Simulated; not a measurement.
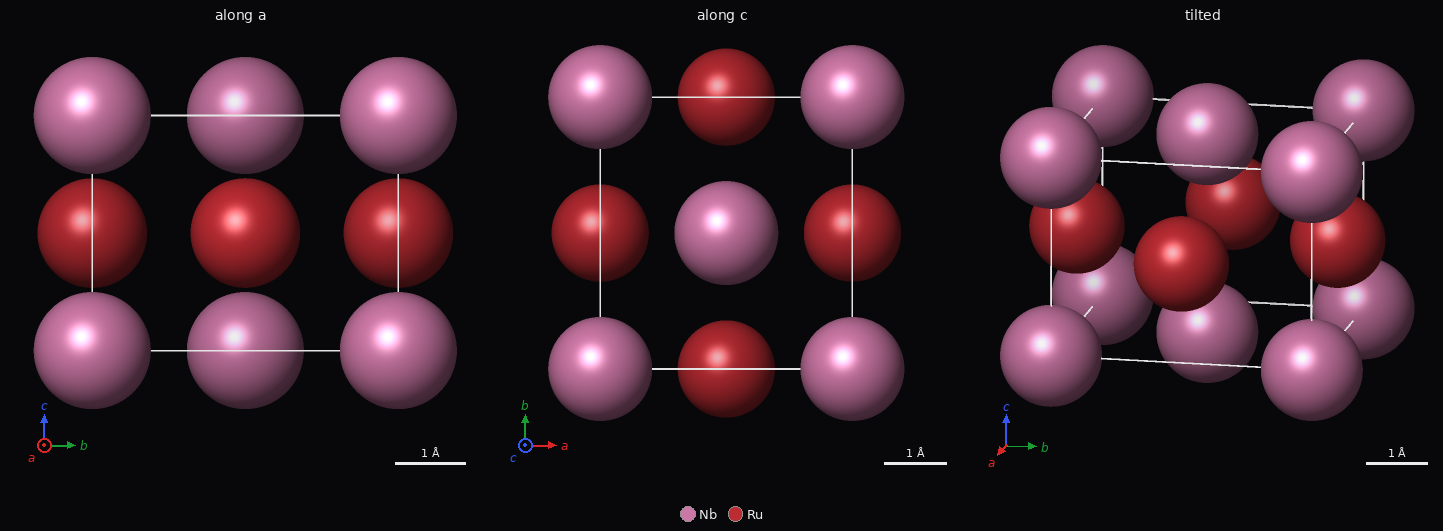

View along the a axis, along the c axis and slightly off an axis, drawn as a spheres-only model. The frame is the conventional unit cell; atoms at its boundary are shown with their periodic copies.

Unit-cell dimensions: a = 4.084 Å, b = 4.402 Å, c = 3.380 Å, α = 90.00°, β = 90.00°, γ = 90.00°.

**Read off the composition.**

NbRu. The cell holds 2 Nb, 2 Ru, counting shared atoms by their share.

**Name the lattice type.**

Base-centred orthorhombic.

**Which space group does it belong to?**

Cmmm (No. 65), with Nb on 2a and Ru on 2c.

The model was built from a structure as deposited in the Crystallography Open Database. The cell was then strained or its atoms displaced on purpose. An electronic-structure calculation with the program was run on it.

At this level of theory the run's own cell isn't at rest (compressed, at 6 GPa), so its distances can differ from those at equilibrium, the more so the softer the solid.

The PBEsol single point behind this (2 atoms in its input) took 17 s of wall time on one thread of Arm Neoverse V2, with a peak memory of 0.51 GiB. The host was shared, and the program was a development build.
